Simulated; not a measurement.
# TiCo3 (Pm-3m): a series of runs, part 2 of 2

The steps go on from the part before.

## Step 3: Projected density of states, PBEsol, collinear spin, ferromagnetic start

Contents of input.yaml:

```yaml
crystal:
  lattice:
    - [3.571, 0.0, 0.0]
    - [0.0, 3.571, 0.0]
    - [0.0, 0.0, 3.571]
  atoms:
    - { symbol: Co, position: [0.5, 0.5, 0.0], spin: 2.0 }
    - { symbol: Co, position: [0.5, 0.0, 0.5], spin: 2.0 }
    - { symbol: Co, position: [0.0, 0.5, 0.5], spin: 2.0 }
    - { symbol: Ti, position: [0.0, 0.0, 0.0], spin: 1.0 }
hamiltonian:
  xc: pbesol
  pseudopotentials: { kind: paw }
magnetization:
  spin_polarized: true
kpoints:
  mp_grid: { grid: [4, 4, 4] }
scf:
  occupations: { method: fermi_dirac, width: 0.05 }
  n_extra_bands: 10
output:
  forces: true
  stress: true
  eigenvalues: true
  dos: { projected: true, de: 0.05, nscf_kmesh: { grid: [6, 6, 6] } }
```

Potentials or basis: built-in PAW.

Run with:

```console
dft run input.yaml --threads 2 --pin off --max-ram 5632MiB --backend cpu --events-out ev --progress --plain --runs-dir out
```

It took 7.5 s on 2 threads of Intel Xeon Platinum 8375C at 2.90GHz (Ice Lake), shared host; peak memory 0.48 GiB.

The run converged. Its results:

| Quantity | Value |
| --- | --- |
| Free energy | -17754.0405 eV |
| Pressure | -8.6 GPa |
| Band gap on the k mesh | none (metal or under the smearing width) |
| Net moment | 0.53 μB per cell |
| Absolute moment | 0.82 μB per cell |
| Site moments | Co +0.22; Ti -0.08 μB |
| Density of states at the Fermi level | 5.26 states/eV per cell |

Levels at points of the mesh, in eV from the Fermi level:
Spin up:
| k point | band 29 | band 30 | band 31 | band 32 | band 33 | band 34 | band 35 | band 36 |
| --- | --- | --- | --- | --- | --- | --- | --- | --- |
| (0.00, 0.00, 0.00) | 0.27 | 0.58 | 0.58 | 0.58 | 2.52 | 2.52 | 3.25 | 3.25 |
| (0.00, 0.00, -0.50) | -0.67 | -0.67 | -0.66 | -0.06 | 0.58 | 1.22 | 1.22 | 1.90 |
| (0.00, -0.50, -0.50) | -1.06 | -0.94 | -0.94 | -0.47 | -0.46 | 1.74 | 1.74 | 2.04 |
| (-0.50, -0.50, -0.50) | -0.14 | 0.34 | 0.34 | 0.34 | 0.76 | 0.76 | 0.76 | 2.15 |
Spin down:
```
              k point  band 27  band 28  band 29  band 30  band 31  band 32  band 33  band 34  band 35  band 36
   (0.00, 0.00, 0.00)     0.06     0.06     0.63     0.80     0.80     0.80     2.63     2.63     3.24     3.24
  (0.00, 0.00, -0.50)    -0.93    -0.64    -0.49    -0.49    -0.36     0.23     0.80     1.22     1.22     2.02
 (0.00, -0.50, -0.50)    -1.61    -1.24    -0.73    -0.68    -0.68    -0.30    -0.26     1.74     1.74     2.23
(-0.50, -0.50, -0.50)    -0.89    -0.89    -0.14     0.61     0.61     0.61     0.74     0.74     0.74     2.25
```

States per cell in windows of 1 eV (zero at the Fermi level; states under -8 eV left out):
```csv
from (eV),up,down,Co 3d up,Co 3d down,Ti 3d down,Ti 3d up,Co 4s up,Co 4s down
-8.0,0.09,0.09,0.00,0.00,0.00,0.00,0.05,0.05
-7.0,0.21,0.20,0.01,0.01,0.00,0.00,0.13,0.13
-6.0,0.37,0.36,0.04,0.04,0.02,0.02,0.24,0.24
-5.0,1.00,0.85,0.39,0.28,0.14,0.16,0.34,0.32
-4.0,2.64,2.33,1.92,1.55,0.36,0.34,0.23,0.27
-3.0,3.04,2.95,2.61,2.46,0.29,0.25,0.05,0.05
-2.0,4.52,4.35,3.87,3.69,0.37,0.36,0.12,0.11
-1.0,4.10,4.36,3.52,3.72,0.36,0.30,0.08,0.08
0.0,1.01,1.47,0.89,1.33,0.07,0.06,0.02,0.02
1.0,2.81,2.44,0.98,0.90,1.26,1.45,0.21,0.15
2.0,1.49,1.89,0.35,0.56,1.11,0.98,0.09,0.13
3.0,0.80,0.77,0.11,0.12,0.44,0.48,0.10,0.10
4.0,0.53,0.53,0.06,0.06,0.17,0.18,0.07,0.07
5.0,0.73,0.73,0.06,0.07,0.16,0.17,0.11,0.11
6.0,0.47,0.48,0.03,0.03,0.06,0.06,0.07,0.07
7.0,0.19,0.19,0.01,0.01,0.01,0.01,0.02,0.02
```

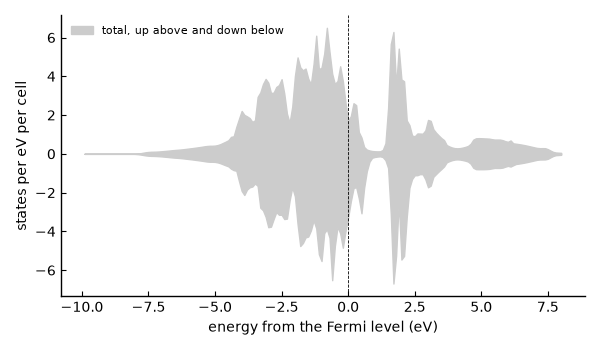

Density of states, up to where the computed bands end.

Caveat: the k mesh is coarse (spacing up to 0.44 Å⁻¹), so the values aren't converged; the starting moments weren't kept.

## Step 4: Projected density of states, r2SCAN, collinear spin, ferromagnetic start

Edit input.yaml of step 3 so:

```diff
@@ -11,3 +11,3 @@
 hamiltonian:
-  xc: pbesol
+  xc: r2scan
   pseudopotentials: { kind: paw }
@@ -25 +25,5 @@
   dos: { projected: true, de: 0.05, nscf_kmesh: { grid: [6, 6, 6] } }
+  write_density: true
+  write_potential: true
+  elf: true
+  volumetric_format: npy
```

Run with:

```console
dft run input.yaml --threads 2 --pin off --max-ram 5632MiB --backend cpu --events-out ev --progress --plain --runs-dir out
```

It took 8.7 s on 2 threads of Intel Xeon Platinum 8375C at 2.90GHz (Ice Lake), shared host; peak memory 0.54 GiB.

Results (log left out):

```
Free energy                          : -17899.7020 eV
Pressure                             : 3.3 GPa
Band gap on the k mesh               : none (metal or under the smearing width)
Net moment                           : 2.94 μB per cell
Absolute moment                      : 5.16 μB per cell
Site moments                         : Co +1.33; Ti -0.59 μB
Density of states at the Fermi level : 3.80 states/eV per cell
```

Levels at points of the mesh, in eV from the Fermi level:
Spin up:
| k point | band 29 | band 30 | band 31 | band 32 | band 33 | band 34 | band 35 | band 36 | band 37 | band 38 |
| --- | --- | --- | --- | --- | --- | --- | --- | --- | --- | --- |
| (0.00, 0.00, 0.00) | -1.37 | -0.72 | -0.72 | -0.72 | 1.93 | 1.93 | 2.92 | 2.92 | 2.92 | 3.37 |
| (0.00, 0.00, -0.50) | -2.25 | -1.91 | -1.91 | -1.76 | -0.72 | 0.95 | 0.95 | 1.34 | 2.57 | 3.26 |
| (0.00, -0.50, -0.50) | -2.58 | -2.58 | -1.77 | -1.74 | -1.71 | 1.01 | 1.01 | 1.53 | 1.53 | 2.45 |
| (-0.50, -0.50, -0.50) | -1.08 | -1.08 | -1.08 | -0.69 | 0.41 | 0.41 | 0.41 | 1.47 | 1.47 | 1.47 |
Spin down:
```tsv
k point	band 28	band 29	band 30	band 31	band 32	band 33
(0.00, 0.00, 0.00)	0.69	1.01	1.01	1.01	1.50	2.63
(0.00, 0.00, -0.50)	-0.60	-0.48	-0.22	0.26	0.83	0.83
(0.00, -0.50, -0.50)	-1.47	-0.58	-0.12	-0.12	-0.12	-0.05
(-0.50, -0.50, -0.50)	-0.86	-0.86	-0.20	-0.20	-0.20	1.13
```

States per cell in windows of 1 eV (zero at the Fermi level; states under -8 eV left out):
```csv
from (eV),up,down,Co 3d up,Co 3d down,Ti 3d down,Ti 3d up,Co 4s up,Co 4s down
-8.0,0.16,0.19,0.00,0.00,0.00,0.00,0.10,0.12
-7.0,0.32,0.31,0.04,0.02,0.02,0.01,0.21,0.21
-6.0,0.87,0.49,0.39,0.08,0.07,0.09,0.30,0.26
-5.0,3.05,1.19,2.38,0.46,0.26,0.26,0.26,0.34
-4.0,3.27,2.40,2.98,1.66,0.43,0.15,0.05,0.14
-3.0,5.57,2.82,5.06,2.17,0.39,0.24,0.16,0.06
-2.0,3.05,3.49,2.59,2.84,0.36,0.21,0.09,0.08
-1.0,0.59,2.98,0.38,2.44,0.35,0.09,0.03,0.05
0.0,0.59,2.70,0.17,2.47,0.15,0.18,0.12,0.03
1.0,2.87,2.39,0.65,1.26,1.01,1.82,0.22,0.06
2.0,0.99,2.61,0.10,1.07,1.26,0.77,0.04,0.18
3.0,0.75,0.46,0.06,0.09,0.20,0.49,0.09,0.07
4.0,0.63,0.62,0.04,0.10,0.18,0.24,0.08,0.08
5.0,0.70,0.68,0.04,0.08,0.12,0.17,0.10,0.10
6.0,0.40,0.41,0.02,0.04,0.04,0.06,0.05,0.06
7.0,0.14,0.15,0.00,0.01,0.01,0.01,0.01,0.01
```

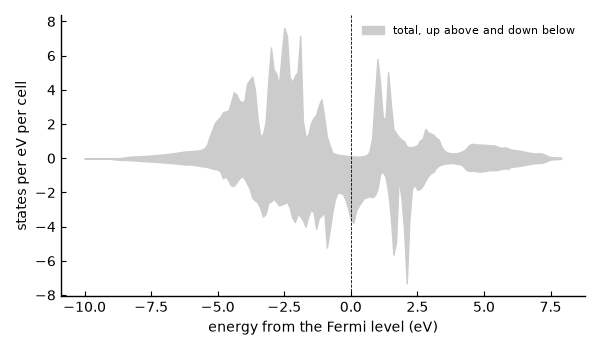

Density of states, up to where the computed bands end.

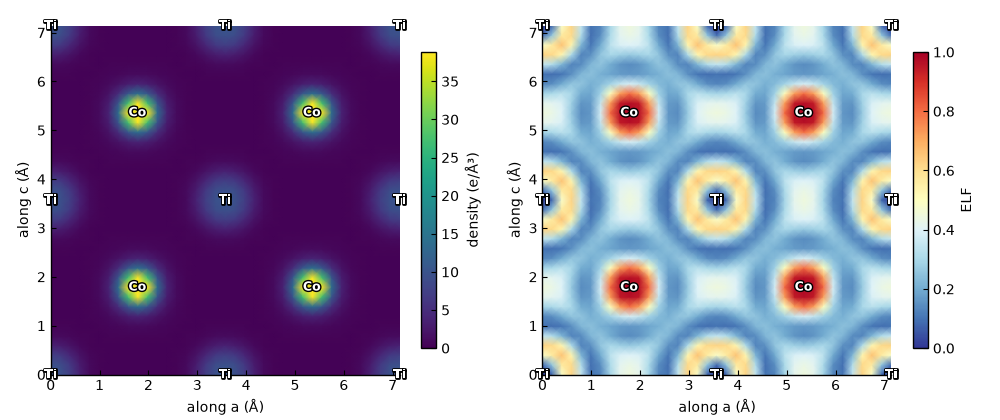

Density (left) and ELF (right) in the ac plane at y = 0.000 (fractional), which holds Co and Ti. Only atoms in the plane are labelled; the density scale stops at 38.84 e/Å³. Both are smooth pseudo-fields of the valence electrons: close to the nuclei they are not physical.

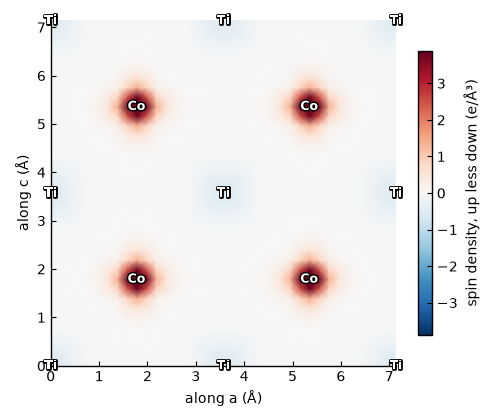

Spin density in the ac plane at y = 0.000 (fractional), which holds Co and Ti.

Caveat: the k mesh is coarse (spacing up to 0.44 Å⁻¹), so the values aren't converged; the magnetic or orbital state may not be the lowest; the starting moments weren't kept.

## Step 5: Projected density of states, HSE06, collinear spin, ferromagnetic start

Edit input.yaml of step 4 so:

```diff
@@ -11,3 +11,3 @@
 hamiltonian:
-  xc: r2scan
+  xc: hse06
   pseudopotentials: { kind: paw }
@@ -24,3 +24,3 @@
   eigenvalues: true
-  dos: { projected: true, de: 0.05, nscf_kmesh: { grid: [6, 6, 6] } }
+  dos: { projected: true, de: 0.05 }
   write_density: true
```

Run with:

```console
dft run input.yaml --threads 2 --pin off --max-ram 5632MiB --backend cpu --events-out ev --progress --plain --runs-dir out
```

Wall time 85 s (2 threads of Intel Xeon Platinum 8375C at 2.90GHz (Ice Lake), shared host); peak memory 0.97 GiB.

Results (log left out):

| Quantity | Value |
| --- | --- |
| Free energy | -17871.8434 eV |
| Pressure | 12.0 GPa |
| Band gap on the k mesh | none (metal or under the smearing width) |
| Net moment | 2.94 μB per cell |
| Absolute moment | 6.24 μB per cell |
| Site moments | Co +1.51; Ti -0.91 μB |
| Density of states at the Fermi level | 0.98 states/eV per cell |

Levels at points of the mesh, in eV from the Fermi level:
Spin up:
| k point | band 31 | band 32 | band 33 | band 34 | band 35 | band 36 |
| --- | --- | --- | --- | --- | --- | --- |
| (0.00, 0.00, 0.00) | -1.90 | -1.90 | 2.06 | 2.06 | 2.87 | 2.87 |
| (0.00, 0.00, -0.50) | -3.47 | -3.47 | -1.91 | 1.19 | 1.19 | 1.44 |
| (0.00, -0.50, -0.50) | -3.44 | -3.09 | -2.32 | 0.62 | 0.62 | 1.90 |
| (-0.50, -0.50, -0.50) | -2.44 | -1.05 | 0.18 | 0.18 | 0.18 | 1.58 |
Spin down:
| k point | band 27 | band 28 | band 29 | band 30 | band 31 | band 32 | band 33 | band 34 |
| --- | --- | --- | --- | --- | --- | --- | --- | --- |
| (0.00, 0.00, 0.00) | 0.16 | 0.16 | 0.16 | 2.36 | 2.36 | 2.53 | 2.53 | 2.53 |
| (0.00, 0.00, -0.50) | -1.84 | -1.84 | 0.16 | 0.24 | 0.24 | 0.61 | 0.80 | 1.66 |
| (0.00, -0.50, -0.50) | -2.06 | -1.76 | -1.38 | -1.24 | 0.91 | 0.91 | 1.26 | 1.26 |
| (-0.50, -0.50, -0.50) | -0.82 | -0.82 | -0.82 | -0.75 | -0.75 | -0.75 | 2.13 | 2.13 |

States per cell in windows of 0.5 eV (zero at the Fermi level; states under -8 eV left out):
```
from (eV)    up  down  Co 3d up  Co 3d down  Ti 3d down  Ti 3d up  Co 4s up  Co 4s down
     -8.0  0.15  0.13      0.03        0.01        0.01      0.00      0.09        0.07
     -7.5  0.27  0.17      0.10        0.02        0.01      0.01      0.12        0.10
     -7.0  0.87  0.22      0.62        0.04        0.02      0.05      0.15        0.12
     -6.5  1.90  0.48      1.47        0.13        0.07      0.11      0.19        0.20
     -6.0  1.67  0.46      1.51        0.18        0.08      0.08      0.05        0.15
     -5.5  1.98  0.70      1.85        0.41        0.13      0.06      0.03        0.11
     -5.0  1.72  1.46      1.63        1.02        0.25      0.04      0.03        0.11
     -4.5  3.37  1.00      3.10        0.70        0.18      0.09      0.13        0.06
     -4.0  1.64  1.24      1.50        0.93        0.14      0.06      0.06        0.07
     -3.5  1.14  1.72      0.96        1.22        0.30      0.06      0.06        0.04
     -3.0  0.71  1.30      0.62        0.96        0.19      0.03      0.02        0.03
     -2.5  0.68  1.85      0.53        1.58        0.12      0.05      0.03        0.03
     -2.0  0.35  0.99      0.14        0.85        0.04      0.08      0.03        0.02
     -1.5  0.28  0.64      0.05        0.46        0.12      0.08      0.05        0.01
     -1.0  0.06  0.94      0.01        0.66        0.23      0.02      0.01        0.01
     -0.5  0.02  0.49      0.00        0.33        0.12      0.01      0.00        0.01
      0.0  0.06  0.51      0.01        0.28        0.20      0.01      0.01        0.02
      0.5  1.11  0.78      0.24        0.40        0.34      0.41      0.29        0.02
      1.0  0.77  0.75      0.12        0.48        0.22      0.49      0.08        0.02
      1.5  1.23  1.40      0.17        1.01        0.32      0.93      0.04        0.03
      2.0  0.42  1.78      0.05        1.15        0.51      0.32      0.01        0.05
      2.5  0.42  1.77      0.04        1.05        0.59      0.34      0.01        0.08
      3.0  0.39  0.78      0.01        0.44        0.21      0.33      0.02        0.10
      3.5  0.50  0.20      0.03        0.08        0.05      0.37      0.05        0.04
      4.0  0.24  0.13      0.01        0.03        0.04      0.14      0.02        0.01
      4.5  0.30  0.32      0.02        0.06        0.09      0.13      0.03        0.04
      5.0  0.47  0.43      0.02        0.08        0.09      0.18      0.05        0.05
      5.5  0.39  0.42      0.02        0.07        0.07      0.12      0.05        0.06
      6.0  0.30  0.29      0.01        0.04        0.04      0.07      0.04        0.05
      6.5  0.22  0.22      0.01        0.02        0.03      0.04      0.02        0.03
      7.0  0.12  0.11      0.00        0.01        0.01      0.02      0.01        0.01
      7.5  0.05  0.04      0.00        0.00        0.00      0.01      0.00        0.00
```

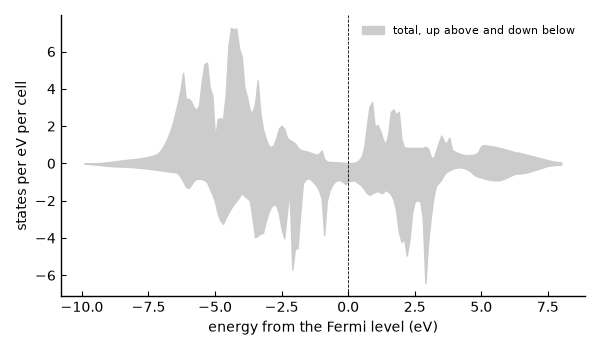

Density of states, up to where the computed bands end.

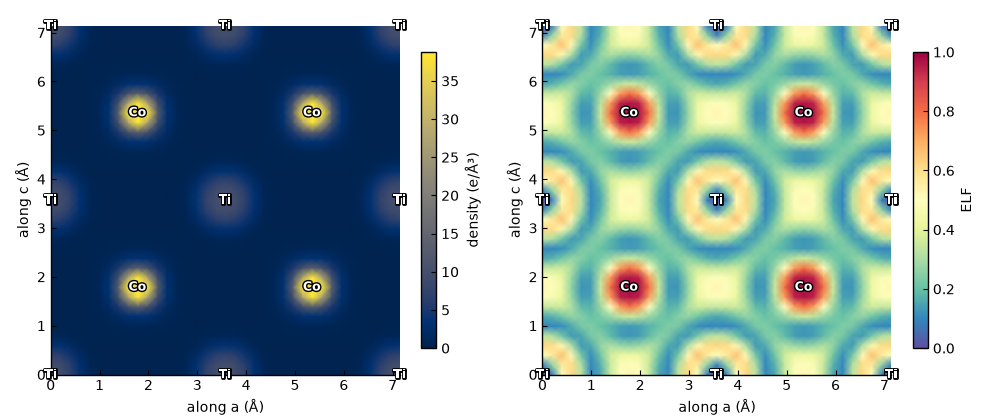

Density (left) and ELF (right) in the ac plane at y = 0.000 (fractional), which holds Co and Ti. Only atoms in the plane are labelled; the density scale stops at 38.78 e/Å³. Both are smooth pseudo-fields of the valence electrons: close to the nuclei they are not physical.

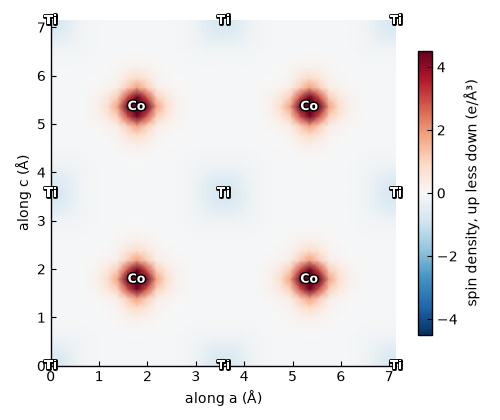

Spin density in the ac plane at y = 0.000 (fractional), which holds Co and Ti.

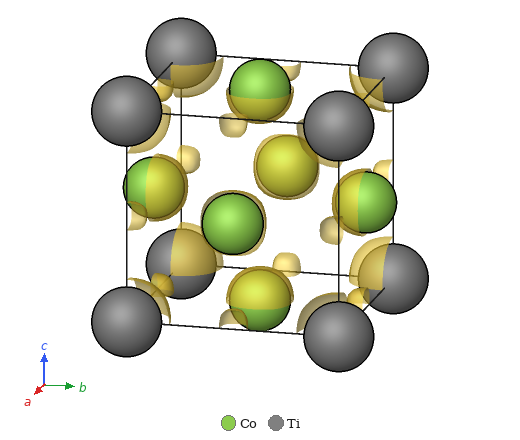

Surface of ELF = 0.47, just under the lower of the main maxima, in one cell; it is cut at the cell's faces.

ELF peaks at 0.53 between the atoms, 1.8 Å from Co.

Caveat: the k mesh is coarse (spacing up to 0.44 Å⁻¹), so the values aren't converged, least of all with exact exchange; the magnetic or orbital state may not be the lowest; the pressure holds a Pulay correction of +0.3 GPa for the finite cutoff; the starting moments weren't kept; the thresholds are loose for stress.

## Step 6: Summary

| level | cutoff (eV) | gap on the mesh (eV) | pressure (GPa) | moment (μB) |
| --- | --- | --- | --- | --- |
| PBEsol | 420 | none | -8.6 | 0.53 |
| r2SCAN | 500 | none | 3.3 | 2.94 |
| HSE06 | 420 | none | 12.0 | 2.94 |

Alike in all rows: task projected density of states; potentials or basis built-in PAW; spin collinear, ferromagnetic start; cell as given; k mesh 4 × 4 × 4; smearing fermi-dirac 0.05 eV; the mesh is coarse, so values aren't converged.

Caveats: all runs use coarse meshes; the starting moments weren't kept; the magnetic or orbital state may not be the lowest (some runs); the thresholds are loose for stress (some runs).

Total energies depend on the potentials used, so only differences within one code and one set of settings carry meaning.
